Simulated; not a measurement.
# Run report: TiO$_{2}$, single-point calculation (part 2 of 2)

TiO$_{2}$ (slab, 24 atoms in the cell); DFT PBE, scalar-relativistic, plane waves, PAW, no spin polarisation; cutoff 420 eV, 8×5×1 k-mesh, Gaussian smearing of 0.05 eV. The structure derives from an entry of the Crystallography Open Database.

Geometry of the input (Å; fractional positions):
```
3.7992  0.0000  0.0000
-1.8996  5.2074  0.0000
0.0000  0.0000  27.9575
O  0.3121  0.6242  0.2683
Ti 0.1331  0.2661  0.2944
O  0.5954  0.1907  0.2999
O  0.9541  0.9081  0.3205
Ti 0.4163  0.8327  0.3260
O  0.2373  0.4747  0.3522
O  0.4452  0.8903  0.3948
Ti 0.2661  0.5323  0.4209
O  0.7284  0.4569  0.4264
O  0.0871  0.1743  0.4470
Ti 0.5494  0.0988  0.4526
O  0.3704  0.7408  0.4787
O  0.5782  0.1565  0.5213
Ti 0.3992  0.7984  0.5474
O  0.8615  0.7230  0.5530
O  0.2202  0.4404  0.5736
Ti 0.6825  0.3650  0.5791
O  0.5035  0.0070  0.6052
O  0.7113  0.4226  0.6478
Ti 0.5323  0.0646  0.6740
O  0.9946  0.9892  0.6795
O  0.3533  0.7066  0.7001
Ti 0.8156  0.6311  0.7056
O  0.6365  0.2731  0.7317
```

**Output, continued**
```
--- Stress (GPa, compression-positive) ---
       -0.115618       0.000024       0.000013
        0.000024      -3.846252      -0.926402
        0.000013      -0.926402      -0.972589
  P = ⅓ Tr σ = -1.6448 GPa (-16.448 kbar)
--- Band table (eV; the first three rows and the last of 21) ---
  k-point 0: bands = ["-56.5132", "-56.5132", "-56.2916", "-56.2892", "-56.2384", "-56.2278", "-55.9332", "-55.9332", "-32.8794", "-32.8794", "-32.7233", "-32.7233", "-32.7154", "-32.7011", "-32.6808", "-32.6801", "-32.5922", "-32.5671", "-32.5274", "-32.5184", "-32.5168", "-32.4491", "-32.4426", "-32.4340", "-32.3926", "-32.3806", "-32.2201", "-32.2197", "-32.1898", "-32.1898", "-32.1182", "-32.1179", "-17.3772", "-17.2446", "-17.0973", "-16.9708", "-16.3863", "-16.3447", "-16.3140", "-16.3116", "-16.2478", "-16.2246", "-16.1741", "-15.9712", "-15.9293", "-15.9133", "-14.8246", "-14.8237", "-4.2846", "-4.2249", "-3.8825", "-3.7440", "-3.7161", "-3.6851", "-3.6794", "-3.6209", "-3.6100", "-3.5849", "-3.5693", "-3.5141", "-3.3078", "-3.2764", "-3.2656", "-2.6827", "-2.2741", "-2.2632", "-2.0816", "-1.9278", "-1.8977", "-1.8953", "-1.8891", "-1.8613", "-1.7871", "-1.7616", "-1.7324", "-1.6885", "-1.6030", "-1.3345", "-1.3159", "-1.0577", "-0.9297", "-0.8199", "-0.8039", "-0.7791", "-0.6859", "-0.6833", "-0.6613", "-0.6500", "-0.6329", "-0.3951", "-0.2929", "-0.1960", "-0.0443", "-0.0144", "-0.0040", "0.0746", "2.2246", "2.4021", "2.9424", "3.0055", "3.0734", "3.0759", "3.1937", "3.2885", "3.4309", "3.4553", "3.5754", "3.5987", "3.6913", "3.7010", "3.9840", "3.9887", "4.0131", "4.0868", "4.1085", "4.2292", "4.3073", "4.3241", "4.3465", "4.4117"]
  k-point 1: bands = ["-56.5131", "-56.5130", "-56.2892", "-56.2873", "-56.2408", "-56.2296", "-55.9334", "-55.9334", "-32.8790", "-32.8789", "-32.7238", "-32.7238", "-32.7047", "-32.6822", "-32.6703", "-32.6661", "-32.5843", "-32.5695", "-32.5363", "-32.5228", "-32.5195", "-32.4536", "-32.4385", "-32.4310", "-32.4157", "-32.3874", "-32.2280", "-32.2279", "-32.1893", "-32.1893", "-32.1206", "-32.1204", "-17.2926", "-17.1806", "-17.0552", "-16.9400", "-16.4766", "-16.3834", "-16.3353", "-16.2932", "-16.2442", "-16.2227", "-16.1828", "-16.0098", "-15.9737", "-15.9192", "-14.8392", "-14.8380", "-4.3081", "-4.1893", "-3.9084", "-3.7413", "-3.6691", "-3.6686", "-3.6655", "-3.6238", "-3.6068", "-3.5607", "-3.5543", "-3.4946", "-3.3564", "-3.2525", "-3.0960", "-2.6581", "-2.5315", "-2.4284", "-2.2242", "-2.0099", "-1.9852", "-1.9603", "-1.9076", "-1.8762", "-1.7434", "-1.7307", "-1.4366", "-1.3841", "-1.3459", "-1.3453", "-1.1806", "-1.0403", "-0.9664", "-0.9617", "-0.8183", "-0.8176", "-0.7992", "-0.7803", "-0.6971", "-0.6059", "-0.4967", "-0.4548", "-0.3565", "-0.2357", "-0.0761", "-0.0732", "-0.0024", "0.0888", "2.2658", "2.4182", "2.8867", "3.0220", "3.0864", "3.0885", "3.1825", "3.3771", "3.4007", "3.4727", "3.5256", "3.6052", "3.6307", "3.6888", "3.8933", "3.9607", "3.9810", "4.0468", "4.0796", "4.2293", "4.3019", "4.3520", "4.4367", "4.4787"]
  k-point 2: bands = ["-56.5128", "-56.5127", "-56.2846", "-56.2842", "-56.2454", "-56.2328", "-55.9337", "-55.9337", "-32.8781", "-32.8781", "-32.7247", "-32.7247", "-32.6785", "-32.6569", "-32.6511", "-32.6269", "-32.5988", "-32.5670", "-32.5319", "-32.5287", "-32.5240", "-32.4708", "-32.4592", "-32.4324", "-32.4266", "-32.4009", "-32.2423", "-32.2421", "-32.1884", "-32.1884", "-32.1241", "-32.1240", "-17.0832", "-17.0438", "-16.9730", "-16.8993", "-16.7059", "-16.5010", "-16.2886", "-16.2777", "-16.2458", "-16.2246", "-16.2018", "-16.0971", "-16.0211", "-15.9501", "-14.8631", "-14.8612", "-4.3000", "-4.2233", "-3.8603", "-3.7592", "-3.6417", "-3.6409", "-3.5787", "-3.5576", "-3.5527", "-3.5203", "-3.4902", "-3.4755", "-3.4160", "-3.2442", "-3.0542", "-2.9658", "-2.6448", "-2.3748", "-2.1944", "-1.9980", "-1.9973", "-1.9619", "-1.8821", "-1.8621", "-1.7333", "-1.6794", "-1.4762", "-1.3815", "-1.3676", "-1.2729", "-1.1444", "-1.1421", "-1.1064", "-0.8408", "-0.8355", "-0.8354", "-0.7902", "-0.7132", "-0.6618", "-0.5815", "-0.5652", "-0.4349", "-0.4027", "-0.2341", "-0.1061", "-0.0611", "-0.0003", "0.1106", "2.3571", "2.4248", "2.8250", "2.9688", "3.1057", "3.1134", "3.1903", "3.3834", "3.3980", "3.4616", "3.5096", "3.6078", "3.6323", "3.6585", "3.8408", "3.8893", "3.8986", "3.9660", "4.0382", "4.1797", "4.2696", "4.4300", "4.5054", "4.5492"]
  k-point 20: bands = ["-56.5108", "-56.5108", "-56.2821", "-56.2815", "-56.2441", "-56.2317", "-55.9318", "-55.9318", "-32.8764", "-32.8764", "-32.8178", "-32.8178", "-32.6974", "-32.6873", "-32.6660", "-32.6658", "-32.6632", "-32.6388", "-32.5697", "-32.5581", "-32.5269", "-32.4974", "-32.4786", "-32.4175", "-32.4024", "-32.3896", "-32.2511", "-32.2511", "-32.2253", "-32.2252", "-32.1182", "-32.1181", "-16.8241", "-16.6301", "-16.3940", "-16.2149", "-16.1407", "-16.1378", "-16.0780", "-16.0649", "-15.9549", "-15.9323", "-15.9273", "-15.9105", "-15.8535", "-15.8469", "-14.8130", "-14.8112", "-4.3001", "-4.2978", "-4.2474", "-4.2317", "-4.1873", "-4.0949", "-4.0398", "-4.0170", "-4.0025", "-3.9706", "-3.7723", "-3.7226", "-3.5860", "-3.5230", "-3.4654", "-3.4216", "-3.3074", "-3.1141", "-2.9563", "-2.8632", "-2.7482", "-2.6511", "-2.5793", "-2.5171", "-2.3952", "-2.3241", "-2.2891", "-2.1686", "-2.0994", "-2.0436", "-1.9450", "-1.8325", "-1.7142", "-1.5491", "-1.2705", "-1.2236", "-0.9999", "-0.7480", "-0.7005", "-0.5985", "-0.5252", "-0.2867", "-0.1510", "-0.1114", "-0.0605", "0.0048", "0.2878", "0.3047", "2.9878", "3.0066", "3.1940", "3.2535", "3.3379", "3.4057", "3.4343", "3.5001", "3.6083", "3.6204", "3.6536", "3.6884", "3.6969", "3.7249", "3.8615", "3.8949", "4.2129", "4.2367", "4.3267", "4.3574", "4.5535", "4.5907", "4.7141", "4.7673"]
```

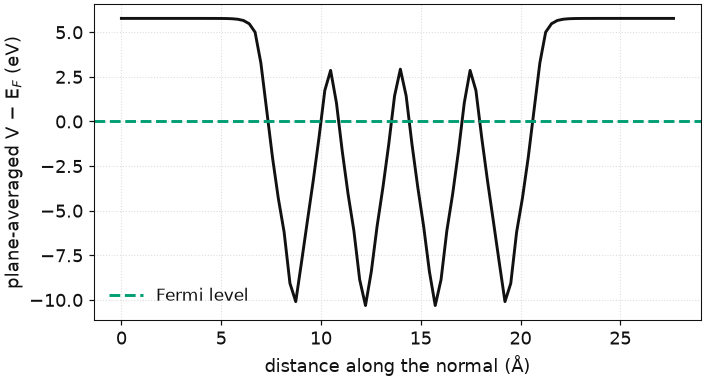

**Figure 1.** Plane average of the electrostatic potential energy of an electron across the cell, from the Fermi level. The vacuum level lies 5.77 eV above the Fermi level.

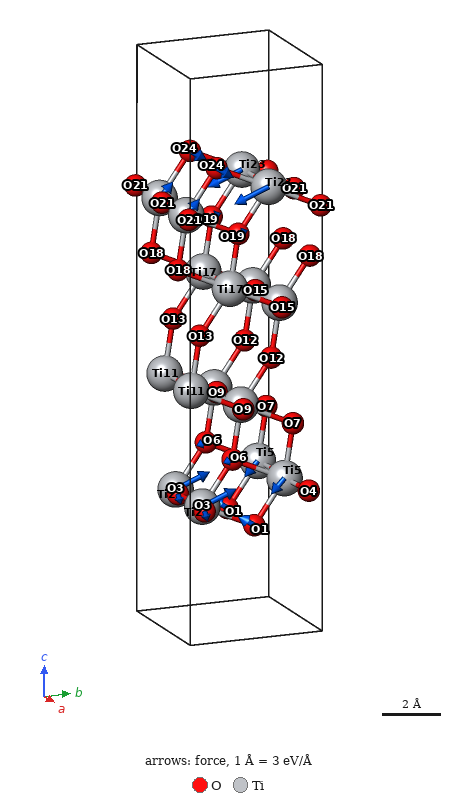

**Figure 2.** Forces on the atoms as blue arrows (ball-and-stick view of the 2 × 1 repeat of the cell, with the vacuum cut short, seen slightly off an axis; atoms are numbered from 1 in the order of the input); the smallest are left out. The largest act on Ti2, Ti23 (4.10 eV/Å); Ti5, Ti20 (2.24 eV/Å); O1, O24 (2.16 eV/Å). The geometry is not a stationary point of this energy.

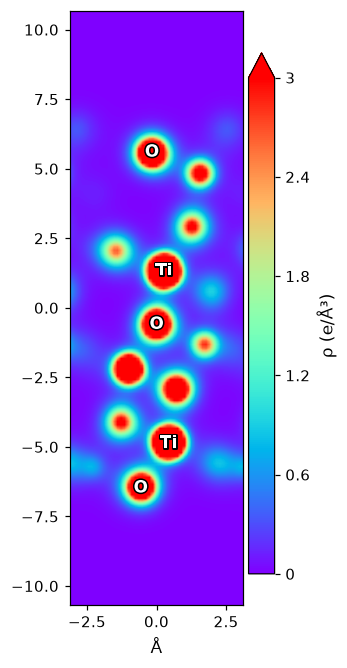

**Figure 3.** Valence pseudo-density on the (100) plane of the calculation cell, a cut from vacuum to vacuum. Atoms in the plane: O and Ti. Ti–O (1.95 Å): ρ at the midpoint is about 0.76 e/Å³. The density dies away to nearly zero in the vacuum. The plotted fields are those of the smooth pseudo-waves, so they aren't physical inside the PAW spheres.

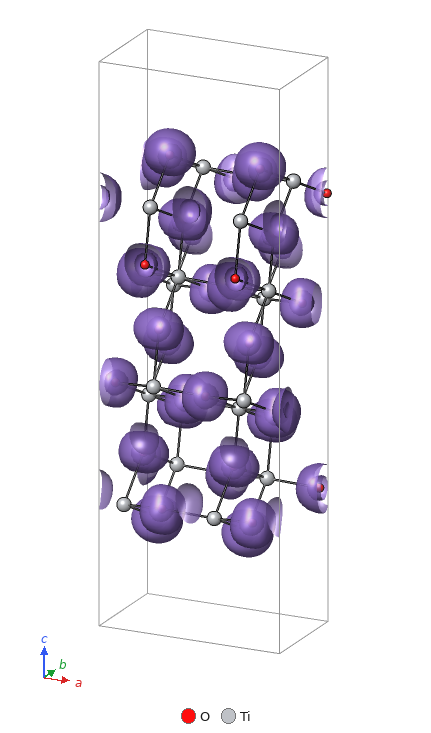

**Figure 4.** Isosurface of the ELF at 0.75 (purple), seen slightly off an axis. Only the valence region is drawn (cores and ρ < 0.01 e/Å³ removed). Sticks mark near contacts. Counts are for one cell; the picture repeats the cell along the surface.  Values along some short contacts: Ti–O (1.95 Å): the ELF is about 0.20 at the midpoint. Ti–O (2.00 Å): the ELF is about 0.20 at the midpoint.

Time and hardware: the PBE single point behind this (24 atoms in its input) took 58 s of wall time on 2 threads of Intel Xeon 6975P-C (Granite Rapids), with a peak memory of 1.7 GiB. Launch command: `dft run input.yaml --threads 2 --pin off --max-ram 5120MiB --backend cpu --events-out ev --progress --plain --runs-dir out`. The host was shared with other jobs. The program was a development build.
